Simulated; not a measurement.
**SnP: density, localisation and related maps**

```
CELL_PARAMETERS angstrom
3.86579 0.00000 0.00000
0.00000 3.86579 0.00000
0.00000 0.00000 6.10443
ATOMIC_POSITIONS crystal
Sn 0.00000 0.00000 0.99817
Sn 0.50000 0.50000 0.49817
P 0.00000 0.00000 0.42983
P 0.50000 0.50000 0.92983
```

Space group I4mm; computed without spin polarisation.

All numbers below come from DFT PBE, scalar-relativistic, plane waves, PAW.

The density is the valence pseudo-density of a PAW calculation; it isn't the true density close to the nuclei.

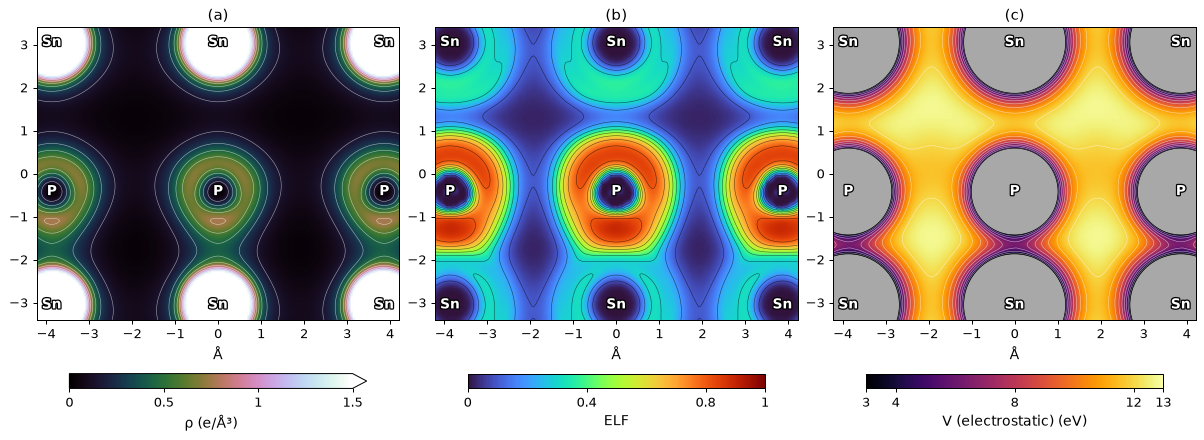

Figure 1. (a) valence electron density; (b) ELF; (c) electrostatic potential (local pseudopotential plus Hartree) felt by an electron on the (100) plane of the conventional cell. Grey discs cover the atomic cores in the potential map.

### What do the fields say about this system?

- The plane passes through Sn and P nuclei.
- Sn–P (2.64 Å): ρ is about 0.42 e/Å³ halfway; the ELF peaks at about 0.90 in the valence shell of P, 0.9 Å from its nucleus, and is about 0.65 at the midpoint.
- Between the atoms the lowest density in this plane is 0.03 e/Å³.
- Outside the cores the potential energy rises away from the atoms and is highest about 2.2 Å from the nearest atoms; its zero is arbitrary.

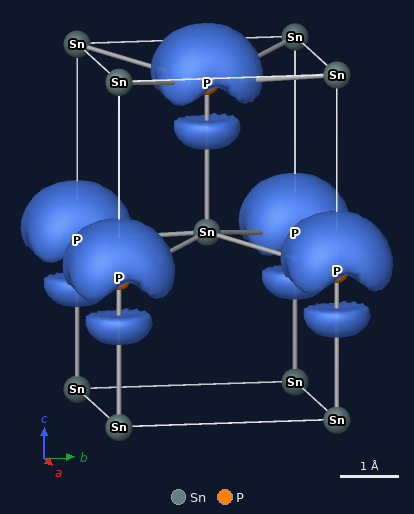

Figure 2. Isosurface of the electron localisation function at 0.8 (blue), seen slightly off an axis. Only the valence region is drawn (cores and ρ < 0.01 e/Å³ removed). Sticks mark near contacts.

### Identify the bonds, lone pairs and shells in this picture.

The surface consists of two lobes of the valence shell of P pointing towards Sn (polar bonds) and two regions wrapped around P (the valence shell of each), counted in one cell of 4 atoms. Any copies at cell faces, edges or corners count once. Along the contacts the grid gives the following. Sn–P (2.77 Å): the ELF peaks at about 0.85 in the valence shell of P, 0.9 Å from its nucleus, and is about 0.55 at the midpoint.

### Does the calculation make it a metal, or give it a gap?

It has no gap at the Fermi level at this level of theory.

Cost: a run of the PBE cell relaxation behind this (2 atoms in its input) took 1.9 min (wall time) on one thread of Arm Neoverse V2, with a peak memory of 0.55 GiB. The command was `dft run input.yaml --threads 1 --pin off --max-ram 2560MiB --backend cpu --events-out ev --progress --plain --runs-dir out`. The host was shared, so the time is rough. The program was a development build.
